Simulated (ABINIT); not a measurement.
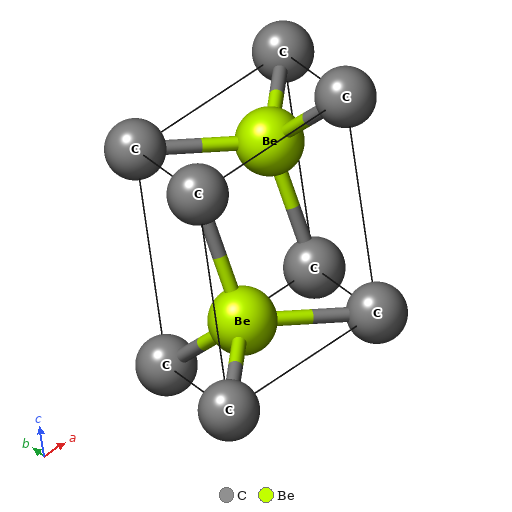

System: Be₂C, space group Fm-3m (No. 225). The picture shows the cell.

The given structure:
```
CELL_PARAMETERS angstrom
0.00000 2.15816 2.15816
2.15816 0.00000 2.15816
2.15816 2.15816 0.00000
ATOMIC_POSITIONS crystal
C 0.00000 0.00000 0.00000
Be 0.75000 0.75000 0.75000
Be 0.25000 0.25000 0.25000
```

Calculation (ABINIT 10.8.3): Born effective charges by linear response at the zone centre, in units of the proton charge, Cartesian axes of the given cell; plane-wave DFT, no spin polarisation. Level: PBEsol.

```tsv
setting	value
k mesh	6×6×6
occupations	fixed
potentials	PseudoDojo NC SR PBEsol v0.4.1 standard
wave cutoff	1197 eV
program settings	cutoff over hint 1
```

Predict the mean Born effective charge of each atom. The cases: C; Be 1; Be 2.

The largest in size is that of C, −3.07 e, and the charges add up to 0.00 e. The charges are isotropic.

```json
{"atom": "C", "mean Born effective charge (e)": "-3.066"}
{"atom": "Be 1", "mean Born effective charge (e)": "1.533"}
{"atom": "Be 2", "mean Born effective charge (e)": "1.533"}
```

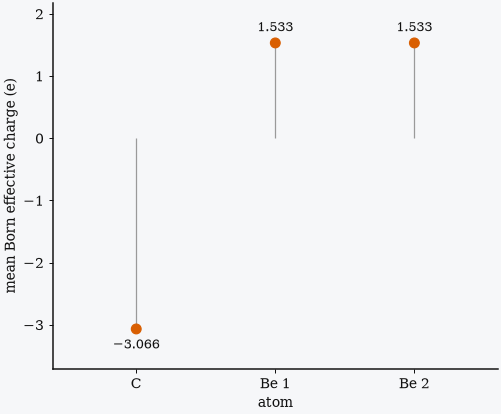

Note: shifted mesh, misses the zone centre.

The PBEsol phonon run behind this took 8.8 min (wall time) on one thread of Arm Neoverse V1. The host was shared with other jobs.
